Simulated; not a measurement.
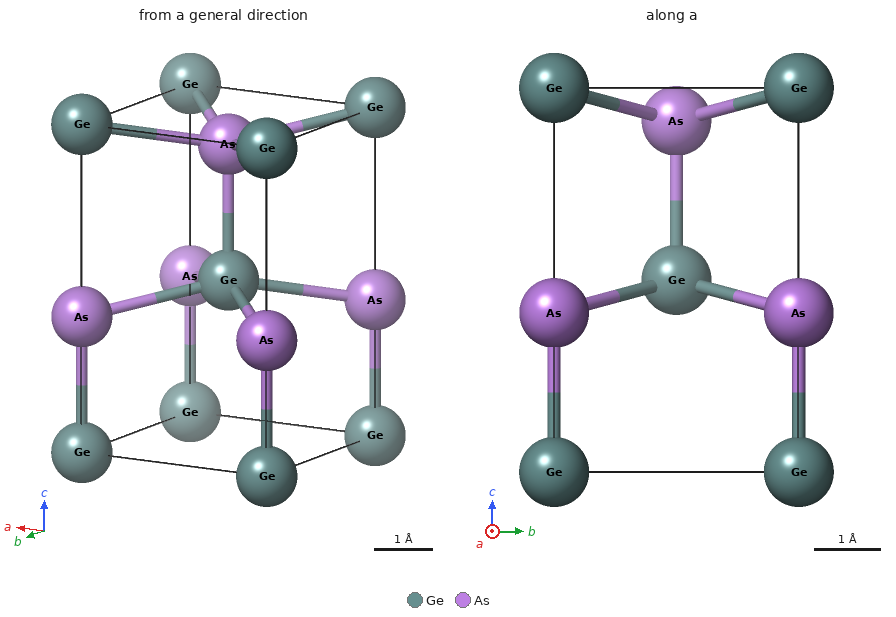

Ball-and-stick drawing of the structure, looking from a general direction and along the a axis. The parallelepiped is the conventional unit cell.

Cell constants: a = 3.715 Å, b = 3.715 Å, c = 5.832 Å, α = 90.00°, β = 90.00°, γ = 90.00°.

Question: Which compound is drawn?

Answer: GeAs. The cell holds 2 Ge, 2 As, counting shared atoms by their share.

Question: What lattice type does the structure have?

Answer: Body-centred tetragonal.

Question: Which of the 230 space groups is it?

Answer: I4mm (No. 107), with Ge on 2a and As on 2a.

Question: To which atoms is each As bonded?

Answer: Five Ge in a distorted square pyramidal arrangement at about 2.4 to 2.7 Å.

Question: What is Ge bonded to?

Answer: Five As in a distorted square pyramidal arrangement at about 2.4 to 2.7 Å.

Starting structure: a structure as deposited in the Crystallography Open Database. Earlier steps of the study may have refined or changed the cell and positions. It went into a calculation with the program.

At this level of theory the cell isn't at rest (compressed, at 5 GPa and force components up to 0.8 eV/Å), so its distances can differ from those at equilibrium, the more so the softer the solid.

Run time: the revPBE single point behind this (2 atoms in its input) took 5.5 s (wall time) on one thread (processor not recorded). Command: `dft run input.yaml --threads 1 --pin off --max-ram 1331MiB --backend cpu --events-out ev --progress --plain --runs-dir out`. The program was a development build.
